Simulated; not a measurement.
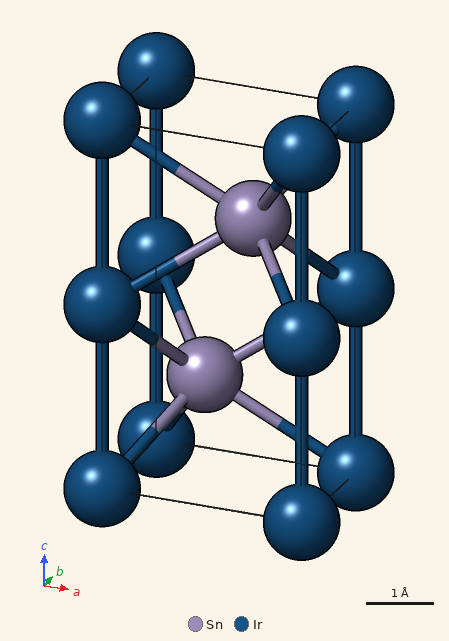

Crystal structure, ball-and-stick style, seen slightly off an axis. The box is the conventional unit cell; atoms on or close to its faces, edges and corners are drawn wherever they repeat.

SnIr, nickel arsenide (NiAs) type, space group P6_3/mmc (No. 194), a = 4.033 Å, b = 4.033 Å, c = 5.660 Å, α = 90.00°, β = 90.00°, γ = 120.00°. It goes back to a structure as deposited in the Crystallography Open Database. Earlier steps of the study may have refined or changed the cell and positions. The program was used for an electronic-structure calculation on it.

This one geometry was computed with an electronic-structure code (DFT, plane waves, PAW) at three levels of theory: r2SCAN, LDA and PBE.

Question: Which level gives the highest pressure at this volume, and what does that say about its equilibrium volume?

Answer: Highest: PBE (0.0 GPa), which points to the largest equilibrium volume. Lowest, with the smallest volume: LDA (-9.3 GPa). Levels within 0.5 GPa of each other can't be told apart.

Question: How does the band gap change with the level of theory?

Answer: All levels give a metal.

Question: Collect the results in a table.

Answer:
| level | cutoff (eV) | k-mesh of the run's cell | gap (eV) | pressure (GPa) |
| --- | --- | --- | --- | --- |
| r2SCAN | 500 | 12×12×8 | metal | -4.1 |
| LDA | 420 | 12×12×8 | metal | -9.3 |
| PBE | 420 | 12×12×8 | metal | 0.0 |

Gaps are taken on the k-mesh, the band path or extra points of each run.

Wall-clock times with 4 atoms in the input: PBE single point, 60 s; LDA single point, 60 s; r2SCAN single point, 1.9 min. They ran on one thread of Arm Neoverse V2. Launch command: `dft run input.yaml --threads 1 --pin off --max-ram 2560MiB --backend cpu --events-out ev --progress --plain --runs-dir out`. This isn't a like-for-like benchmark. The hosts were shared, so the times are rough. The program was a development build.
